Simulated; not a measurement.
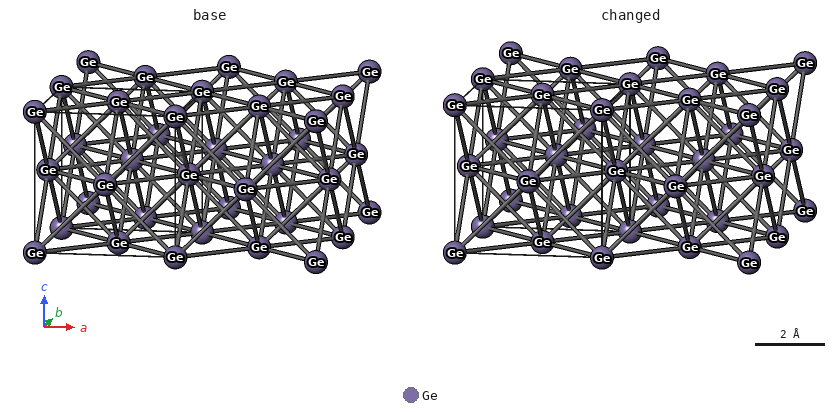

Left: a symmetric starting cell of Ge. Right: the same structure after one change, at the same scale. The picture is a ball-and-stick view of the conventional cell (4 times the calculation's cell), repeated 2 × 2 × 1 with one cell outlined, seen slightly off an axis. Lengths and directions refer to the drawn axes.

Method: DFT PBEsol, scalar-relativistic, plane waves, PAW. Set-up: plane-wave cutoff 420 eV; k-point mesh 18 × 18 × 18; occupations gaussian; smearing width 0.1 eV; no spin polarisation.

What distinguishes the right structure from the left one?

Answer. All lengths are scaled by +4.7 % (volume +14.7 %), the atoms keeping their fractional coordinates. No relaxation follows. The starting cell wasn't computed here and needn't be at equilibrium, so the pressure needn't be due to the change alone.

And its effect?

Answer. Some distances before and after: Ge–Ge 2.968 → 3.106 Å. The space group stays Fm-3m (No. 225). The pressure is −7.4 GPa (not all of it need come from the change, since the unchanged cell can be under pressure at this level too). All forces vanish by symmetry.

Run time: the PBEsol single point behind this took 7.4 s of wall time on one thread (processor not recorded). Command: `dft run input.yaml --threads 1 --pin off --max-ram 1331MiB --backend cpu --events-out ev --progress --plain --runs-dir out`. The program was a development build.
